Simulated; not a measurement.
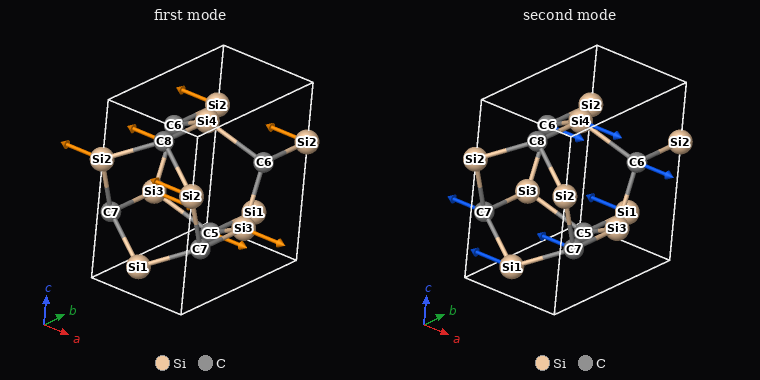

The system is SiC (P6_3mc, No. 186; 8 atoms in the cell); the picture shows the reference structure; its two panels give the patterns of the first and the second mode as arrows. 
- The energy is mapped over two normal modes frozen in (zone-centre modes of the 8-atom cell of this scan, which folds in the wave vector (0, 1/2, 0) of the primitive cell).
- First axis: amplitude of mode 4 (257 cm⁻¹), largest displacement. Second axis: amplitude of mode 5 (257 cm⁻¹), largest displacement.
- Nothing is relaxed (the cell and all other modes fixed).
- The grid has 7 × 7 points; 25 points were computed and 24 follow by symmetry.
- Points are written as (first, second).
- All energies are given in meV per cell relative to the lowest grid point.
- Method: DFT PBE, scalar-relativistic, plane waves, PAW. Settings: cutoff 520 eV, k-mesh 10×6×6 in the order of the run's cell vectors, gaussian smearing 0.05 eV, no spin polarisation.

Its coordinates:

```xyz
8
Lattice="-3.0920 0.0000 0.0000 0.0000 0.0000 -5.0739 0.0000 -5.3556 0.0000" Properties=species:S:1:pos:R:3 pbc="T T T"
Si   -1.5460   -0.8926   -5.0507
Si    0.0000   -3.5704   -5.0507
Si    0.0000   -1.7852   -2.5138
Si   -1.5460   -4.4630   -2.5138
C    -1.5460   -0.8926   -3.1436
C     0.0000   -3.5704   -3.1436
C     0.0000   -1.7852   -0.6067
C    -1.5460   -4.4630   -0.6067
```

Range: amplitude of mode 4 (257 cm⁻¹), largest displacement from −0.114 to 0.114 Å; amplitude of mode 5 (257 cm⁻¹), largest displacement from −0.114 to 0.114 Å.

**What landscape does the calculation give?**

The lowest grid point is at (0.000 Å, 0.000 Å). It is the only kind of minimum in the scanned range. The highest grid point, (−0.114 Å, 0.114 Å), lies 242 meV above the lowest. The gap on the k-mesh is 2.4 eV at the lowest point and runs from 2.1 to 2.4 eV over the map.

```csv
"second ↓, first →",−0.114,−0.076,−0.038,0.000,0.038,0.076,0.114
0.114,242,175,135,121,134,174,241
0.076,175,108,67,54,67,107,174
0.038,135,67,27,13,27,67,134
0.000,121,54,13,0,13,54,121
−0.038,134,67,27,13,27,67,135
−0.076,174,107,67,54,67,108,175
−0.114,241,174,134,121,135,175,242
```

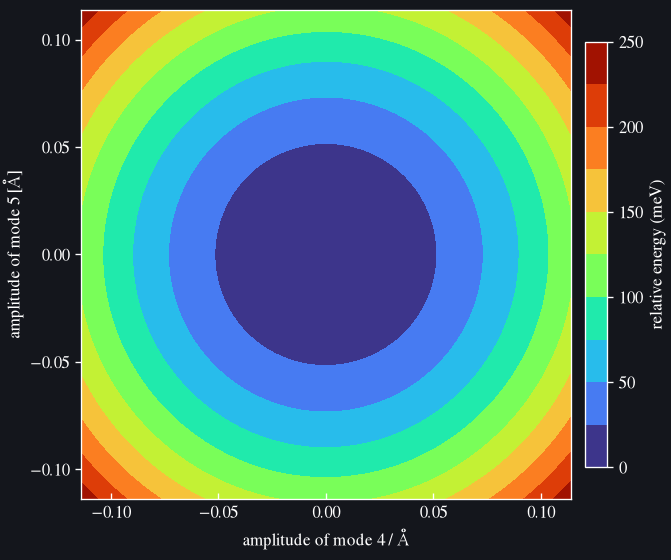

In the figure: filled contours. Between grid points the surface is interpolated.

The whole map (25 points run) took 14 min on 2 threads of Arm Neoverse N1 (shared host).

PAW datasets: the set soft_1.
